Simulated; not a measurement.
System: MgCN₂.

Input

```
crystal:
  lattice:
    - [1.6307695118, 0.9415252166, 4.7153988953]
    - [-1.6307695118, 0.9415252166, 4.7153988953]
    - [0.0, -1.8830504333, 4.7153988953]
  atoms:
    - { symbol: Mg, position: [0.0, 0.0, 0.0] }
    - { symbol: C, position: [0.5, 0.5, 0.5] }
    - { symbol: "N", position: [0.4131014347, 0.4131014347, 0.4131014347] }
    - { symbol: "N", position: [0.5868985653, 0.5868985653, 0.5868985653] }
basis:
  ecutwfc: 520.0
kpoints:
  mp_grid: { grid: [9, 9, 9] }
hamiltonian:
  xc: pbesol
scf:
  occupations: { method: gaussian, width: 0.05 }
output:
  forces: true
  stress: true
  eigenvalues: true
  write_density: true
  write_potential: true
  elf: true
  volumetric_format: npy
```

Run with:

```sh
dft run input.yaml --threads 1 --pin off --max-ram 2048MiB --backend cpu --events-out ev --progress --plain --runs-dir out
```

Below, planes, directions and counts refer to the conventional cell (a = 3.26 Å, b = 3.26 Å, c = 14.15 Å, α = 90.00°, β = 90.00°, γ = 120.00°).

Space group R-3m; a structure from a database of computed crystals, not necessarily the ambient phase.

The calculation used an electronic-structure code, DFT PBEsol, scalar-relativistic, plane waves, PAW.

Question: What will maps of the valence pseudo-density and electron localisation function show?

Answer: C–N (1.23 Å): ρ at the midpoint is about 3 e/Å³; the ELF peaks at about 0.85 between the atoms (inside overlapping PAW spheres, so only a guide) (a multiple bond).

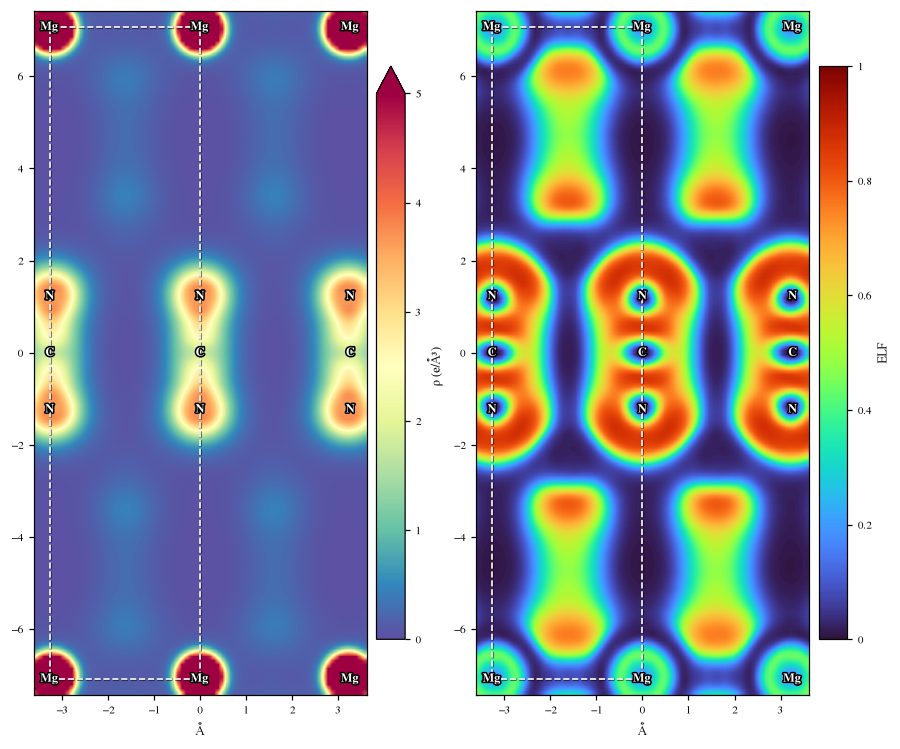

Computed valence pseudo-density and electron localisation function on the (100) plane of the conventional cell, in this order. Atoms just off the plane (Mg, 0.9 Å away, C, 0.9 Å away and N, 0.9 Å away) can leave unmarked features too.

The PBEsol single point behind this (4 atoms in its input) took 6.1 s on one thread of Arm Neoverse V2, with a peak memory of 0.35 GiB. The host was shared with other jobs. The program was a development build.
